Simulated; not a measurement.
# Ta: geometry relaxation (part 1 of 3)

Ta (slab, 16 atoms in the cell), computed with DFT PBE, scalar-relativistic, plane waves, PAW, no spin polarisation.

The structure derives from an entry of the Crystallography Open Database. The input holds or restrains some coordinates. It belongs to a series of runs on one base structure; here: clean slab, lower planes held.

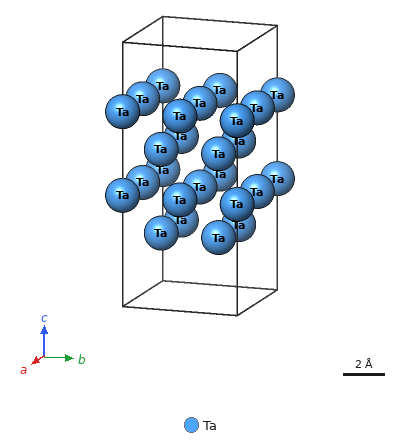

*The input geometry (spheres-only view of the cell of the calculation, with the vacuum cut short, seen slightly off an axis). An atom can appear more than once, as a periodic image.*

Key numbers

- outcome: converged under the restraints of the input
- electrons treated: 208
- free energy: −158901.6694 eV
- work function, top face: 4.49 eV
- work function, bottom face: 4.58 eV
- Fermi energy: 4.297 eV
- gap on the k-point mesh: none (metallic)
- final volume: 796.62 Å³
- work function (upper face): 4.49 eV
- largest force (length of the vector) at the end, held atoms and coordinates included: 0.687 eV/Å
- hardware: 4 threads of Intel Xeon (Granite Rapids), 32 GiB of memory available, shared host
- wall time: 29 s (CPU time 1.8 min)
- peak memory: 1.5 GiB

Notes

Warnings of the run: the exchange-correlation potential is rough where the density is thin. Spin–orbit coupling is left out, which matters for Ta.

Input file
```yaml
crystal:
  lattice:
    - [5.9722511216, 0.0, 0.0]
    - [0.0, 5.9722511216, 0.0]
    - [0.0, 0.0, 22.3345289006]
  atoms:
    - { symbol: Ta, position: [0.25, 0.25, 0.3581897803] }
    - { symbol: Ta, position: [0.25, 0.75, 0.3581897803] }
    - { symbol: Ta, position: [0.75, 0.25, 0.3581897803] }
    - { symbol: Ta, position: [0.75, 0.75, 0.3581897803] }
    - { symbol: Ta, position: [0.5, 0.5, 0.4527299268] }
    - { symbol: Ta, position: [0.5, 0.0, 0.4527299268] }
    - { symbol: Ta, position: [0.0, 0.5, 0.4527299268] }
    - { symbol: Ta, position: [0.0, 0.0, 0.4527299268] }
    - { symbol: Ta, position: [0.75, 0.75, 0.5472700732] }
    - { symbol: Ta, position: [0.75, 0.25, 0.5472700732] }
    - { symbol: Ta, position: [0.25, 0.75, 0.5472700732] }
    - { symbol: Ta, position: [0.25, 0.25, 0.5472700732] }
    - { symbol: Ta, position: [0.0, 0.0, 0.6418102197] }
    - { symbol: Ta, position: [0.0, 0.5, 0.6418102197] }
    - { symbol: Ta, position: [0.5, 0.0, 0.6418102197] }
    - { symbol: Ta, position: [0.5, 0.5, 0.6418102197] }
basis:
  ecutwfc: 420
kpoints:
  mp_grid: { grid: [3, 3, 1] }
hamiltonian:
  xc: pbe
scf:
  occupations: { method: gaussian, width: 0.1 }
output:
  forces: true
  eigenvalues: true
  write_density: true
  write_potential: true
  elf: true
  volumetric_format: npy
relax:
  adjacent_minimum: "off"
  f_tol: 0.03
  max_steps: 70
  constraints: [{ sites: [0, 1, 2, 3, 4, 5, 6, 7] }]
efield:
  axis: 3
  dipole_correction: true
  ramp_width: 0.04
```

Command:
```bash
dft run input.yaml --threads 4 --pin off --max-ram 10240MiB --backend cpu --events-out ev --progress --plain --runs-dir out
```

The program's output
```
Engine: dft, x86_64-unknown-linux-gnu
Pseudopotentials: kind: paw
Pseudopotential: Ta, paw, valence charge 13, recommended cutoff 420 eV (normal), Ta.paw
Functional definition: PBE
  parameter kappa = 0.804
  parameter beta = 0.06672455060314922
  exchange = pbe_x(kappa = kappa, mu = beta*pi^2/3)
  correlation = pbe_c(beta = beta)
Crystal: 16 atoms, lattice volume = 796.623 Å³
Basis set: ecut = 420 eV, 15483 PW (Γ), exchange–correlation on 80×80×300 points (8 copies of the dense FFT grid, shifted against one another)
Bands: 125, of which v1, the nominal top of the filled ones, is band 104 counted from 1 (103 counted from 0)
Symmetry: 32 space group operations
k-points: 3 of 9
Non-local potential: Ta, projectors of the file, l = 0: 3, l = 1: 2, l = 2: 2, l = 3: 1
PAW form: soft (Blöchl's): semilocal exchange-correlation on the pseudo side does not see the compensation charge
PAW one-centre angular grid: Ta, 590 points (default); XC on 64 Gauss nodes
Initial density: superposition of atomic densities (neutral atoms: chi_scale 0, normalization atom), corrected by the library's trained network
Initial wavefunctions: pseudopotential atomic-orbital guess
Functional: x = pbe(κ = 0.804, μ = 0.2195149727645171), c = pbe(β = 0.06672455060314922)
SCF iter   1: F=—  HF=-158901.497458 eV  |F-HF|=—  |Δ(HF+E_count)|=         —  Δρ=5.84e-3  dr2=2.49e0  ethr=1.77e-3  p=0.000 e·Å  D=3.94e-14 V/Å  ΔV_dip=-0.00 eV  dr2_dipole=1.45e-6  V_vac-E_F(+/−)=4.09/4.09 eV  ⟨swp⟩=9.3  Hψ=1717  notcnv=0
efield: sawtooth ramp at fractional position 0.9800 (placed from the atoms, in the widest stretch of the axis that holds none; the zero of the levels goes with the place), width 0.0400; the density the first Hamiltonian is built on has a dipole p = 0.000 e·Å; the dipole correction subtracts the counter field D = 3.94e-14 V/Å, which shifts the + side's vacuum level by -0.00 eV against the − side's; the planar-averaged density in the ramp window peaks in size at 3.7e-5 e/Å³
preconditioner: auto → LDOS  [metal: Δε(μ)=0.071 eV  Ē_g=3.213 eV  σ=0.100 eV  W_gap=0.36  n_scr=130 (ndim 8)  ℏωp=11.8 eV  f_vac=0.526  D(μ)=19.82/eV (n_scr^D=114)  β→1.0]
SCF iter   2: F=—  HF=-158901.425061 eV  |F-HF|=—  |Δ(HF+E_count)|=   7.24e-2  Δρ=2.29e-3  dr2=3.74e-1  ethr=1.20e-3  p=0.000 e·Å  D=5.43e-7 V/Å  ΔV_dip=-0.00 eV  dr2_dipole=4.54e-6  V_vac-E_F(+/−)=4.67/4.67 eV  ⟨swp⟩=3.0  Hψ=531  notcnv=0  defer=14
SCF iter   3: F=—  HF=-158901.410656 eV  |F-HF|=—  |Δ(HF+E_count)|=   1.44e-2  Δρ=6.78e-4  dr2=1.77e-2  ethr=1.80e-4  p=0.000 e·Å  D=6.77e-7 V/Å  ΔV_dip=-0.00 eV  dr2_dipole=2.73e-7  V_vac-E_F(+/−)=4.52/4.52 eV  ⟨swp⟩=2.3  Hψ=489  notcnv=0  defer=14
SCF iter   4: F=—  HF=-158901.409662 eV  |F-HF|=—  |Δ(HF+E_count)|=   9.94e-4  Δρ=2.08e-4  dr2=3.72e-4  ethr=8.49e-6  p=-0.000 e·Å  D=-3.73e-6 V/Å  ΔV_dip=0.00 eV  dr2_dipole=3.29e-9  V_vac-E_F(+/−)=4.55/4.55 eV  ⟨swp⟩=2.3  Hψ=498  notcnv=0  defer=8
SCF iter   5: F=—  HF=-158901.409717 eV  |F-HF|=—  |Δ(HF+E_count)|=   5.50e-5  Δρ=6.84e-5  dr2=3.90e-5  ethr=1.79e-7  p=0.000 e·Å  D=3.89e-7 V/Å  ΔV_dip=-0.00 eV  dr2_dipole=1.02e-9  V_vac-E_F(+/−)=4.55/4.55 eV  ⟨swp⟩=3.3  Hψ=757  notcnv=0  defer=8
SCF iter   6: F=-158901.409732 eV  HF=-158901.409730 eV  |F-HF|=2.53e-6  |Δ(HF+E_count)|=   1.31e-5  Δρ=2.22e-5  dr2=2.17e-6  ethr=1.08e-8  p=-0.000 e·Å  D=-1.71e-7 V/Å  ΔV_dip=0.00 eV  dr2_dipole=7.51e-11  V_vac-E_F(+/−)=4.55/4.55 eV  ⟨swp⟩=25.3  Hψ=4267  notcnv=0
SCF 1 converged in 6 iterations: F = -158901.409732 eV  dr2 = 2.17e-6
  greatest PAW one-centre occupation: 0.999 electrons in one spin orbital (limit 2), on the Ta atom at site 3 (counted from 0), in its partial waves of l = 0
relax step   1: F+E_penalty+E_count = -158901.40973228 eV  Δ(F+E_penalty+E_count) = +0.000e0 eV  max|allowed force component| = 1.147e0 eV/Å  Δτ_max = 0.0000 Å  (6 SCF iters, dr2 threshold 2.25e-5 eV, accepted)
Initial density: handed on by an earlier stage of this run
Initial wavefunctions: those handed on with the density
iter 1 solved again at ethr=2.76e-3 eV; its pass at ethr=3.10e-3 eV (dr2=5.74e0 eV) is discarded
SCF iter   1: F=—  HF=-158901.469251 eV  |F-HF|=—  |Δ(HF+E_count)|=         —  Δρ=9.18e-3  dr2=5.79e0  ethr=2.76e-3  p=-0.000 e·Å  D=-1.19e-6 V/Å  ΔV_dip=0.00 eV  dr2_dipole=7.99e-1  V_vac-E_F(+/−)=4.63/4.63 eV  ⟨swp⟩=1.0  Hψ=1382  notcnv=0  defer=5
efield: sawtooth ramp at fractional position 0.9800 (handed on by an earlier solve), width 0.0400; the density the first Hamiltonian is built on has a dipole p = -0.000 e·Å; the dipole correction subtracts the counter field D = -1.19e-6 V/Å, which shifts the + side's vacuum level by +0.00 eV against the − side's; the planar-averaged density in the ramp window peaks in size at 7.9e-6 e/Å³
preconditioner: auto → LDOS  [metal: Δε(μ)=0.070 eV  Ē_g=3.262 eV  σ=0.100 eV  W_gap=0.38  n_scr=130 (ndim 8)  ℏωp=11.8 eV  f_vac=0.527  D(μ)=17.45/eV (n_scr^D=102)  β→1.0]
SCF iter   2: F=—  HF=-158901.216027 eV  |F-HF|=—  |Δ(HF+E_count)|=   2.53e-1  Δρ=4.69e-3  dr2=7.70e-1  ethr=2.76e-3  p=0.138 e·Å  D=3.13e-2 V/Å  ΔV_dip=-0.70 eV  dr2_dipole=1.75e-1  V_vac-E_F(+/−)=4.01/4.71 eV  ⟨swp⟩=3.0  Hψ=530  notcnv=0  defer=5
SCF iter   3: F=—  HF=-158901.165560 eV  |F-HF|=—  |Δ(HF+E_count)|=   5.05e-2  Δρ=1.75e-3  dr2=1.82e-1  ethr=3.70e-4  p=-0.004 e·Å  D=-9.42e-4 V/Å  ΔV_dip=0.02 eV  dr2_dipole=8.05e-2  V_vac-E_F(+/−)=4.44/4.42 eV  ⟨swp⟩=3.3  Hψ=703  notcnv=0  defer=19
SCF iter   4: F=—  HF=-158901.143252 eV  |F-HF|=—  |Δ(HF+E_count)|=   2.23e-2  Δρ=5.13e-4  dr2=6.31e-3  ethr=8.76e-5  p=0.050 e·Å  D=1.14e-2 V/Å  ΔV_dip=-0.25 eV  dr2_dipole=1.24e-3  V_vac-E_F(+/−)=4.34/4.59 eV  ⟨swp⟩=2.0  Hψ=469  notcnv=0  defer=19
SCF iter   5: F=—  HF=-158901.142815 eV  |F-HF|=—  |Δ(HF+E_count)|=   4.37e-4  Δρ=2.63e-4  dr2=2.81e-3  ethr=3.03e-6  p=0.042 e·Å  D=9.48e-3 V/Å  ΔV_dip=-0.21 eV  dr2_dipole=8.74e-4  V_vac-E_F(+/−)=4.33/4.54 eV  ⟨swp⟩=3.0  Hψ=619  notcnv=0  defer=19
SCF iter   6: F=—  HF=-158901.142929 eV  |F-HF|=—  |Δ(HF+E_count)|=   1.14e-4  Δρ=1.25e-4  dr2=4.92e-4  ethr=1.35e-6  p=0.043 e·Å  D=9.81e-3 V/Å  ΔV_dip=-0.22 eV  dr2_dipole=2.87e-4  V_vac-E_F(+/−)=4.33/4.55 eV  ⟨swp⟩=1.7  Hψ=410  notcnv=0  defer=19
SCF iter   7: F=-158901.142948 eV  HF=-158901.142974 eV  |F-HF|=2.61e-5  |Δ(HF+E_count)|=   4.50e-5  Δρ=3.69e-5  dr2=2.98e-5  ethr=3.95e-8  p=0.045 e·Å  D=1.02e-2 V/Å  ΔV_dip=-0.23 eV  dr2_dipole=1.37e-5  V_vac-E_F(+/−)=4.33/4.56 eV  ⟨swp⟩=34.0  Hψ=4190  notcnv=0
SCF 2 converged in 7 iterations: F = -158901.142948 eV  dr2 = 2.98e-5
  greatest PAW one-centre occupation: 0.999 electrons in one spin orbital (limit 2), on the Ta atom at site 15 (counted from 0), in its partial waves of l = 0
relax step   2: F+E_penalty+E_count = -158901.14294819 eV  Δ(F+E_penalty+E_count) = +2.668e-1 eV  max|allowed force component| = 1.906e0 eV/Å  Δτ_max = 0.1947 Å  (7 SCF iters, dr2 threshold 8.22e-5 eV, rejected (line search))
iter 1 solved again at ethr=8.02e-4 eV; its pass at ethr=3.10e-3 eV (dr2=1.67e0 eV) is discarded
SCF iter   1: F=—  HF=-158901.795795 eV  |F-HF|=—  |Δ(HF+E_count)|=         —  Δρ=5.46e-3  dr2=1.62e0  ethr=8.02e-4  p=0.045 e·Å  D=1.02e-2 V/Å  ΔV_dip=-0.23 eV  dr2_dipole=1.03e-1  V_vac-E_F(+/−)=4.34/4.56 eV  ⟨swp⟩=1.7  Hψ=1164  notcnv=0  defer=18
efield: sawtooth ramp at fractional position 0.9800 (handed on by an earlier solve), width 0.0400; the density the first Hamiltonian is built on has a dipole p = 0.045 e·Å; the dipole correction subtracts the counter field D = 1.02e-2 V/Å, which shifts the + side's vacuum level by -0.23 eV against the − side's; the planar-averaged density in the ramp window peaks in size at 7.4e-6 e/Å³
preconditioner: auto → LDOS  [metal: Δε(μ)=0.073 eV  Ē_g=3.235 eV  σ=0.100 eV  W_gap=0.38  n_scr=130 (ndim 8)  ℏωp=11.8 eV  f_vac=0.524  D(μ)=16.81/eV (n_scr^D=92)  β→1.0]
SCF iter   2: F=—  HF=-158901.725421 eV  |F-HF|=—  |Δ(HF+E_count)|=   7.04e-2  Δρ=3.41e-3  dr2=6.35e-1  ethr=7.79e-4  p=-0.038 e·Å  D=-8.63e-3 V/Å  ΔV_dip=0.19 eV  dr2_dipole=3.95e-3  V_vac-E_F(+/−)=4.76/4.56 eV  ⟨swp⟩=3.7  Hψ=608  notcnv=0  defer=18
SCF iter   3: F=—  HF=-158901.666498 eV  |F-HF|=—  |Δ(HF+E_count)|=   5.89e-2  Δρ=9.11e-4  dr2=3.46e-2  ethr=3.05e-4  p=0.019 e·Å  D=4.41e-3 V/Å  ΔV_dip=-0.10 eV  dr2_dipole=1.36e-4  V_vac-E_F(+/−)=4.46/4.56 eV  ⟨swp⟩=2.7  Hψ=598  notcnv=0  defer=18
SCF iter   4: F=—  HF=-158901.662253 eV  |F-HF|=—  |Δ(HF+E_count)|=   4.24e-3  Δρ=2.41e-4  dr2=8.77e-4  ethr=1.66e-5  p=0.015 e·Å  D=3.47e-3 V/Å  ΔV_dip=-0.08 eV  dr2_dipole=1.14e-4  V_vac-E_F(+/−)=4.50/4.58 eV  ⟨swp⟩=2.7  Hψ=526  notcnv=0  defer=18
SCF iter   5: F=—  HF=-158901.662323 eV  |F-HF|=—  |Δ(HF+E_count)|=   6.96e-5  Δρ=9.71e-5  dr2=1.10e-4  ethr=4.22e-7  p=0.015 e·Å  D=3.36e-3 V/Å  ΔV_dip=-0.07 eV  dr2_dipole=7.20e-7  V_vac-E_F(+/−)=4.49/4.57 eV  ⟨swp⟩=2.7  Hψ=554  notcnv=0  defer=18
SCF iter   6: F=—  HF=-158901.662353 eV  |F-HF|=—  |Δ(HF+E_count)|=   3.04e-5  Δρ=4.29e-5  dr2=3.25e-5  ethr=5.29e-8  p=0.016 e·Å  D=3.63e-3 V/Å  ΔV_dip=-0.08 eV  dr2_dipole=1.26e-5  V_vac-E_F(+/−)=4.49/4.57 eV  ⟨swp⟩=2.3  Hψ=578  notcnv=0  defer=18
SCF iter   7: F=—  HF=-158901.661747 eV  |F-HF|=—  |Δ(HF+E_count)|=   6.06e-4  Δρ=1.11e-5  dr2=1.74e-6  ethr=1.56e-8  p=0.016 e·Å  D=3.58e-3 V/Å  ΔV_dip=-0.08 eV  dr2_dipole=3.51e-8  V_vac-E_F(+/−)=4.49/4.57 eV  ⟨swp⟩=2.0  Hψ=485  notcnv=0  defer=18
SCF iter   8: F=—  HF=-158901.661748 eV  |F-HF|=—  |Δ(HF+E_count)|=   5.85e-7  Δρ=3.42e-6  dr2=1.05e-7  ethr=8.36e-10  p=0.016 e·Å  D=3.58e-3 V/Å  ΔV_dip=-0.08 eV  dr2_dipole=7.93e-10  V_vac-E_F(+/−)=4.49/4.57 eV  ⟨swp⟩=2.7  Hψ=620  notcnv=0  defer=18
SCF iter   9: F=-158901.661748 eV  HF=-158901.661748 eV  |F-HF|=2.07e-8  |Δ(HF+E_count)|=   2.08e-7  Δρ=1.08e-6  dr2=1.37e-8  ethr=4.81e-11  p=0.016 e·Å  D=3.58e-3 V/Å  ΔV_dip=-0.08 eV  dr2_dipole=1.07e-9  V_vac-E_F(+/−)=4.49/4.57 eV  ⟨swp⟩=22.3  Hψ=3191  notcnv=0
SCF 3 converged in 9 iterations: F = -158901.661748 eV  dr2 = 1.37e-8
relax step   3: F+E_penalty+E_count = -158901.66174827 eV  Δ(F+E_penalty+E_count) = -2.520e-1 eV  max|allowed force component| = 2.091e-1 eV/Å  Δτ_max = 0.0941 Å  (9 SCF iters, accepted)
```
